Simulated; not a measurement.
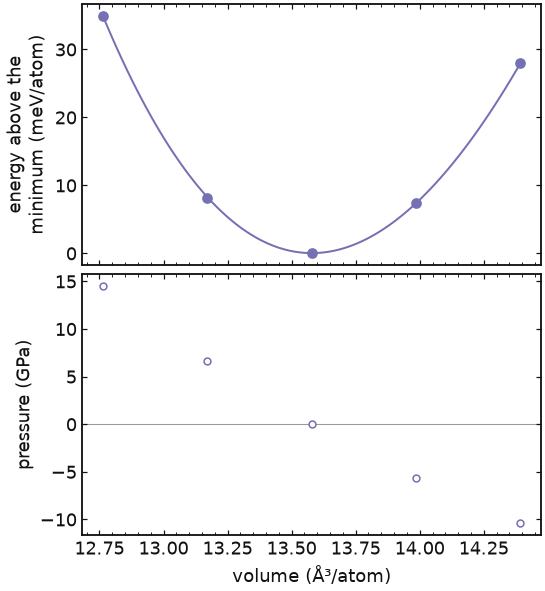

The picture above shows the energy above the minimum and pressure against volume for Si₂Mo, space group I4/mmm (No. 139).

Cell as given: a = 4.546 Å, b = 4.546 Å, c = 4.546 Å, α = 138.56°, β = 138.56°, γ = 60.04°; 3 atoms.

Calculation: third-order Birch-Murnaghan fit to density functional energies at scaled volumes of the given relaxed cell, shape and atoms relaxed at each volume (as far as symmetry leaves them free); energies count from the fitted minimum; plane waves with PAW datasets, Γ-centred k mesh. Level: PBE, no spin polarisation.

```json
{"setting": "wave cutoff", "value": "420 eV"}
{"setting": "k mesh", "value": "18×18×18"}
{"setting": "occupations", "value": "Gaussian"}
{"setting": "smearing width", "value": "0.1 eV"}
```

How stiff is the solid, and where is its volume at rest?

Answer. A third-order Birch–Murnaghan fit gives V0 = 13.58 Å³/atom, B0 = 204 GPa and B′ = 4.5.

How does the pressure vary with volume?

Answer. It falls from 14.49 GPa at volume 12.764 Å³/atom to −10.42 GPa at 14.393 Å³/atom, and changes sign near 13.58 Å³/atom.

The computed values:

```
volume (Å³/atom)  energy above the minimum (meV/atom)  pressure (GPa)
          12.764                                 34.9           14.49
          13.171                                  8.2            6.66
          13.578                                  0.0            0.01
          13.986                                  7.4           -5.64
          14.393                                 28.0          -10.42
```

Wall time of the runs with 3 atoms in the input, where recorded: PBE cell relaxation, 53 s on one thread of Intel Xeon Platinum 8488C (Sapphire Rapids); PBE fixed-volume relaxation (4 runs), 85 s to 1.7 min each on one thread of AMD EPYC (Zen 3). Launch command: `dft run input.yaml --threads 1 --pin off --max-ram 2560MiB --backend cpu --events-out ev --progress --plain --runs-dir out`. Each time covers all that its run computed. The hosts were shared, so the times are rough. The program was a development build.
